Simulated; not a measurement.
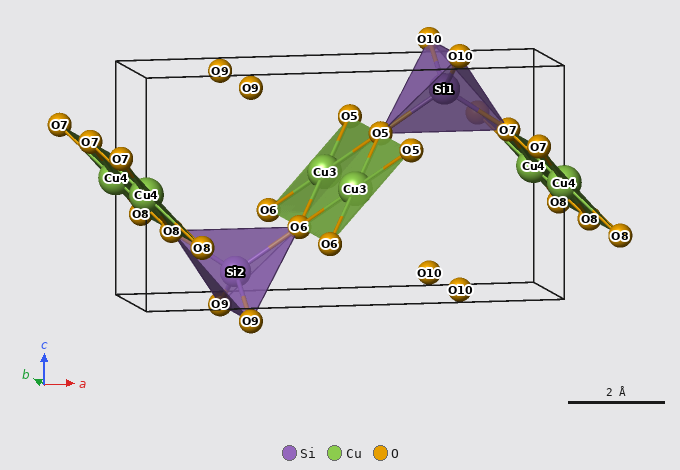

Figure 1. The structure as given in the input (polyhedral view of the cell of the calculation, seen slightly off an axis; polyhedra are completed across the faces of the cell; atoms are numbered from 1 in the order of the input).

**CuSiO$_{3}$: one change and its effect**

System: CuSiO$_{3}$ (Pmma, 10 atoms in the cell).
Method of run A: DFT, PBE, dispersion d3bj, plane waves, PAW, Ueff = 1 eV on Cu d, spin-polarised.

The structure derives from a Materials Project entry. Text and figures count atoms from 1; the logs count them from 0 in places.

## Input file, run A
```yaml
crystal:
  lattice:
    - [8.958139, 0.0, 0.0]
    - [0.0, 2.860253, 0.0]
    - [0.0, 0.0, 4.918236]
  atoms:
    - { symbol: Si, position: [0.75, 0.5, 0.877859] }
    - { symbol: Si, position: [0.25, 0.5, 0.122141] }
    - { symbol: Cu, position: [0.5, 0.0, 0.5], spin: 0.72 }
    - { symbol: Cu, position: [0.0, 0.0, 0.5], spin: 0.72 }
    - { symbol: O, position: [0.597254, 0.5, 0.695657], spin: 0.14 }
    - { symbol: O, position: [0.402746, 0.5, 0.304343], spin: 0.14 }
    - { symbol: O, position: [0.902746, 0.5, 0.695657], spin: 0.14 }
    - { symbol: O, position: [0.097254, 0.5, 0.304343], spin: 0.14 }
    - { symbol: O, position: [0.25, 0.0, 0.945232] }
    - { symbol: O, position: [0.75, 0.0, 0.054768] }
basis:
  ecutwfc: 420
kpoints:
  mp_grid: { grid: [4, 12, 8] }
hamiltonian:
  xc: pbe
  dispersion: d3bj
  hubbard: { sites: [{ species: Cu, l: d, u_eff: 1.0 }], double_counting: fll }
scf:
  occupations: { method: gaussian, width: 0.02 }
output:
  forces: true
  eigenvalues: true
  stress: true
magnetization:
  spin_polarized: true
```

Command:
```bash
dft run input.yaml --threads 2 --pin off --max-ram 5120MiB --backend cpu --events-out ev --progress --plain --runs-dir out
```

Hardware: 2 threads of Intel Xeon (Sapphire Rapids), 176 GiB of memory available, shared host.

## Output, shortened to warnings, some set-up lines, iterations and results (run A)
```
Basis set: ecut = 420 eV, 2493 PW (Γ), exchange–correlation on 120×40×72 points (8 copies of the dense FFT grid, shifted against one another)
Symmetry: 8 space group operations
k-points: 105 of 384
Initial density: superposition of atomic densities (chi_scale 0.1, normalization cell, long waves kept (reshape's long-wave potential 0.19 eV rms))
[...]
SCF iter   1: F=—  HF=-17934.068921 eV  |F-HF|=—  |Δ(HF+E_count)|=         —  Δρ=8.87e-2 (↑3.46e-2 ↓8.87e-2)  dr2=1.56e1  dr2_m=1.46e0  M=0.614 μB ∫|m|=0.684 μB  β_m=0.30  …
SCF iter   2: F=—  HF=-17931.595744 eV  |F-HF|=—  |Δ(HF+E_count)|=    2.47e0  Δρ=3.51e-2 (↑2.69e-2 ↓3.51e-2)  dr2=4.36e0  dr2_m=2.47e-1  M=0.952 μB ∫|m|=1.021 μB  β_m=0.30  …
SCF iter   3: F=—  HF=-17930.987655 eV  |F-HF|=—  |Δ(HF+E_count)|=   6.08e-1  Δρ=2.08e-2 (↑1.54e-2 ↓2.08e-2)  dr2=1.75e0  dr2_m=6.14e-2  M=1.203 μB ∫|m|=1.268 μB  β_m=0.30  …
SCF iter   4: F=—  HF=-17930.927937 eV  |F-HF|=—  |Δ(HF+E_count)|=   5.97e-2  Δρ=2.11e-2 (↑1.06e-2 ↓2.11e-2)  dr2=4.91e-1  dr2_m=1.59e-1  M=1.639 μB ∫|m|=1.712 μB  β_m=1.00  …
SCF iter   5: F=—  HF=-17931.075008 eV  |F-HF|=—  |Δ(HF+E_count)|=   1.47e-1  Δρ=1.46e-2 (↑8.79e-3 ↓1.46e-2)  dr2=1.45e-1  dr2_m=1.26e-1  M=2.000 μB ∫|m|=2.109 μB  β_m=1.00  …
[... 14 lines ...]
SCF iter  20: F=—  HF=-17931.309702 eV  |F-HF|=—  |Δ(HF+E_count)|=   2.13e-7  Δρ=1.22e-5 (↑7.39e-6 ↓1.22e-5)  dr2=3.99e-7  dr2_m=1.19e-8  M=2.000 μB ∫|m|=2.147 μB  β_m=0.91  …
SCF iter  21: F=-17931.309702 eV  HF=-17931.309702 eV  |F-HF|=3.83e-8  |Δ(HF+E_count)|=   5.02e-9  Δρ=4.63e-6 (↑3.90e-6 ↓4.63e-6)  dr2=7.15e-8  dr2_m=3.08e-9  M=2.000 μB …
SCF iter  22: F=-17931.309702 eV  HF=-17931.309702 eV  |F-HF|=8.26e-10  |Δ(HF+E_count)|=   9.70e-9  Δρ=2.46e-6 (↑1.49e-6 ↓2.46e-6)  dr2=1.79e-8  dr2_m=4.76e-10  M=2.000 μB …
SCF iter  23: F=-17931.309702 eV  HF=-17931.309702 eV  |F-HF|=8.99e-8  |Δ(HF+E_count)|=   2.60e-8  Δρ=5.71e-6 (↑2.72e-6 ↓5.71e-6)  dr2=7.81e-8  dr2_m=3.18e-9  M=2.000 μB …
SCF 1 converged in 23 iterations: F = -17931.309702 eV  dr2 = 7.81e-8
SCF converged after 23 iterations
an eigenvalue changed by more than its tolerance at an iteration that met the thresholds in force, so the SCF went on 2 times, its first undamped step at iteration 22: the last check found none over its tolerance
Magnetization: 2.0000 μB (42.0000 up, 40.0000 down)
Absolute magnetization: 2.1186 μB (∫|ρ↑−ρ↓|, with the PAW one-centre terms)
Spin contamination: 0.0021 ħ² per cell (⟨S²⟩ above its minimum at these occupations)
Per-site moments (μB) at R_I (Å): [(0.005067183290894171, 0.674701327960791), (0.0050671832908942074, 0.6747013279607911), (0.6618330019637118, 0.7966990839743174), (0.6618330019637111, 0.7966990839743177), (0.12669878722659778, 0.6747013279607913), (0.12669878722659775, 0.6747013279607911), …
Free energy (F): -17931.309702 eV
Harris-Foulkes:  -17931.309702 eV  (|F-HF|=8.99e-8)
Internal energy: -17931.309702 eV  (E = F + TS)
E sigma→0 (E₀):  -17931.309702 eV
Fermi energy:    6.356638 eV
--- Per-component energies (eV) ---
  E_band       = -1229.415586
  E_kinetic    = 1741.181215
  E_local      = -14910.267262  (includes V_loc(G=0)·N_el)
  E_nonlocal   = 1114.069723
  E_hartree    = 6417.791792
  E_xc         = -730.854918
  E_vxc        = -887.772842  (∫ρ·V_xc dr)
  E_hubbard    = 0.308323  (on-site DFT+U / exact-exchange correction)
  E_vhub       = -8.691909  (the Hubbard potential's part of the band-sum identity)
  E_paw        = -5296.854059  (= ΣΔE_a)
  E_vpaw       = -1113.499357  (= ΣTr[D̂ρ^β])
  E_aug_tail   = 0.015816  (compensation charges beyond the density's cutoff)
  E_ewald      = -6264.976098
  E_disp       = -1.724234  (pairwise vdW)
  E_smearing   = -0.000000  (= −TS)
  E_closure    = 0.000000  (closes the sum)
  Σ components = -17931.309702   (vs F -17931.309702, Δ=0.00e0)
--- Forces (eV/Å), atoms counted from 1 ---
  atom   1  Si     0.00000000     0.00000000    -0.03833292
  atom   2  Si     0.00000000     0.00000000     0.03833292
  atom   3  Cu     0.00000000     0.00000000     0.00000000
  atom   4  Cu     0.00000000    -0.00000000     0.00000000
  atom   5  O      0.04611020     0.00000000     0.01752357
  atom   6  O     -0.04611020     0.00000000    -0.01752357
  atom   7  O     -0.04611020    -0.00000000     0.01752357
  atom   8  O      0.04611020     0.00000000    -0.01752357
  atom   9  O      0.00000000     0.00000000     0.00755438
  atom  10  O      0.00000000     0.00000000    -0.00755438
  max |Σ_I F_I| component: 6.94e-18 eV/Å
--- Stress (GPa, compression-positive) ---
       -2.225780       0.000000       0.000000
[...]
```

For run B the input was changed thus:
```diff
-  hubbard: { sites: [{ species: Cu, l: d, u_eff: 1.0 }], double_counting: fll }
+  populations: true
```

Predict how the results change.

The total energies belong to different models, so their difference says nothing on which is more stable or more accurate. The gap on the mesh goes from 0.69 to 0.45 eV. The largest force goes from 0.049 to 0.022 eV/Å. U penalises partly filled orbitals: filled states of the shell move down and empty ones up, so the larger U gives the wider gap. The SCF takes 18 iterations against 23.

## Output, shortened to warnings, some set-up lines, iterations and results (run B)
```
Basis set: ecut = 420 eV, 2493 PW (Γ), exchange–correlation on 120×40×72 points (8 copies of the dense FFT grid, shifted against one another)
Symmetry: 8 space group operations
k-points: 105 of 384
Initial density: superposition of atomic densities (chi_scale 0.1, normalization cell, long waves kept (reshape's long-wave potential 0.19 eV rms))
[...]
SCF iter   1: F=—  HF=-17934.422993 eV  |F-HF|=—  |Δ(HF+E_count)|=         —  Δρ=8.51e-2 (↑3.47e-2 ↓8.51e-2)  dr2=1.46e1  dr2_m=1.33e0  M=0.658 μB ∫|m|=0.729 μB  β_m=0.30  …
SCF iter   2: F=—  HF=-17932.085396 eV  |F-HF|=—  |Δ(HF+E_count)|=    2.34e0  Δρ=3.47e-2 (↑2.66e-2 ↓3.47e-2)  dr2=4.26e0  dr2_m=2.16e-1  M=0.996 μB ∫|m|=1.066 μB  β_m=0.30  …
SCF iter   3: F=—  HF=-17931.465898 eV  |F-HF|=—  |Δ(HF+E_count)|=   6.19e-1  Δρ=2.09e-2 (↑1.52e-2 ↓2.09e-2)  dr2=1.69e0  dr2_m=6.78e-2  M=1.154 μB ∫|m|=1.223 μB  β_m=0.30  …
SCF iter   4: F=—  HF=-17931.409430 eV  |F-HF|=—  |Δ(HF+E_count)|=   5.65e-2  Δρ=2.23e-2 (↑1.09e-2 ↓2.23e-2)  dr2=5.16e-1  dr2_m=1.87e-1  M=1.658 μB ∫|m|=1.734 μB  β_m=0.48  …
SCF iter   5: F=—  HF=-17931.562785 eV  |F-HF|=—  |Δ(HF+E_count)|=   1.53e-1  Δρ=2.37e-2 (↑9.21e-3 ↓2.37e-2)  dr2=3.94e-1  dr2_m=2.40e-1  M=2.000 μB ∫|m|=2.098 μB  β_m=0.32  …
[... 9 lines ...]
SCF iter  15: F=—  HF=-17931.622123 eV  |F-HF|=—  |Δ(HF+E_count)|=   2.72e-7  Δρ=1.10e-5 (↑6.93e-6 ↓1.10e-5)  dr2=4.14e-7  dr2_m=1.08e-8  M=2.000 μB ∫|m|=2.151 μB  β_m=0.88  …
SCF iter  16: F=-17931.622123 eV  HF=-17931.622123 eV  |F-HF|=2.63e-9  |Δ(HF+E_count)|=   7.78e-9  Δρ=2.81e-6 (↑2.52e-6 ↓2.81e-6)  dr2=6.95e-8  dr2_m=1.17e-10  M=2.000 μB …
SCF iter  17: F=-17931.622123 eV  HF=-17931.622123 eV  |F-HF|=1.86e-10  |Δ(HF+E_count)|=   1.85e-8  Δρ=1.22e-6 (↑1.01e-6 ↓1.22e-6)  dr2=1.78e-8  dr2_m=8.43e-11  M=2.000 μB …
SCF iter  18: F=-17931.622123 eV  HF=-17931.622123 eV  |F-HF|=2.35e-8  |Δ(HF+E_count)|=   1.12e-8  Δρ=3.05e-6 (↑1.77e-6 ↓3.05e-6)  dr2=1.99e-8  dr2_m=5.73e-10  M=2.000 μB …
SCF 1 converged in 18 iterations: F = -17931.622123 eV  dr2 = 1.99e-8
SCF converged after 18 iterations
an eigenvalue changed by more than its tolerance at an iteration that met the thresholds in force, so the SCF went on 2 times, its first undamped step at iteration 17: the last check found none over its tolerance
Magnetization: 2.0000 μB (42.0000 up, 40.0000 down)
Absolute magnetization: 2.1236 μB (∫|ρ↑−ρ↓|, with the PAW one-centre terms)
Spin contamination: 0.0023 ħ² per cell (⟨S²⟩ above its minimum at these occupations)
Per-site moments (μB) at R_I (Å): [(0.005147807770155685, 0.674701327960791), (0.005147807770155659, 0.6747013279607911), (0.6556605386601319, 0.7966990839743174), (0.6556605386601316, 0.7966990839743177), (0.12937497529313222, 0.6747013279607913), (0.1293749752931322, 0.6747013279607911), …
Free energy (F): -17931.622123 eV
Harris-Foulkes:  -17931.622123 eV  (|F-HF|=2.35e-8)
Internal energy: -17931.622123 eV  (E = F + TS)
E sigma→0 (E₀):  -17931.622123 eV
Fermi energy:    6.412427 eV
--- Per-component energies (eV) ---
  E_band       = -1220.353604
  E_kinetic    = 1741.130912
  E_local      = -14910.672676  (includes V_loc(G=0)·N_el)
  E_nonlocal   = 1114.151512
  E_hartree    = 6418.170031
  E_xc         = -730.832587
  E_vxc        = -887.743365  (∫ρ·V_xc dr)
  E_paw        = -5296.884794  (= ΣΔE_a)
  E_vpaw       = -1113.561016  (= ΣTr[D̂ρ^β])
  E_aug_tail   = 0.015812  (compensation charges beyond the density's cutoff)
  E_ewald      = -6264.976098
  E_disp       = -1.724234  (pairwise vdW)
  E_smearing   = -0.000000  (= −TS)
  E_closure    = 0.000000  (closes the sum)
  Σ components = -17931.622123   (vs F -17931.622123, Δ=0.00e0)
--- Forces (eV/Å), atoms counted from 1 ---
  atom   1  Si     0.00000000     0.00000000    -0.02219916
  atom   2  Si     0.00000000     0.00000000     0.02219916
  atom   3  Cu     0.00000000     0.00000000     0.00000000
  atom   4  Cu     0.00000000     0.00000000     0.00000000
  atom   5  O      0.01239342     0.00000000    -0.00896649
  atom   6  O     -0.01239342     0.00000000     0.00896649
  atom   7  O     -0.01239342    -0.00000000    -0.00896649
  atom   8  O      0.01239342    -0.00000000     0.00896649
  atom   9  O      0.00000000     0.00000000     0.01726266
  atom  10  O      0.00000000     0.00000000    -0.01726266
  max |Σ_I F_I| component: 3.47e-18 eV/Å
--- Stress (GPa, compression-positive) ---
       -2.204570       0.000000       0.000000
        0.000000      -2.190059       0.000000
        0.000000       0.000000      -2.090810
  P = ⅓ Tr σ = -2.1618 GPa (-21.618 kbar)
--- Löwdin populations: 10 sites ---
[...]
```

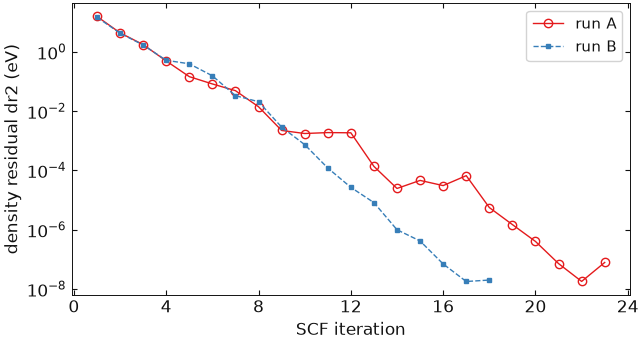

Figure 2. Convergence of the two runs: density residual dr2 against the SCF iteration. Run A takes 23 iterations in all, and run B takes 18.

## The two runs side by side

| quantity | run A | run B |
| --- | --- | --- |
| outcome | converged | converged |
| free energy per atom (eV) | −1793.1310 | −1793.1622 |
| gap on the mesh (eV) | 0.69 | 0.45 |
| net moment of the cell (μB) | 2.00 | 2.00 |
| absolute moment of the cell (μB) | 2.12 | 2.12 |
| pressure (GPa) | −2.08 | −2.16 |
| largest force (eV/Å) | 0.049 | 0.022 |
| SCF iterations | 23 | 18 |
| irreducible k-points | 105 | 105 |
| plane waves at Γ | 2493 | 2493 |
| wall time (shared host) | 2.1 min | 1.9 min |

For run B: Semilocal DFT without U tends to delocalise the d electrons of such compounds and to underestimate the gap.
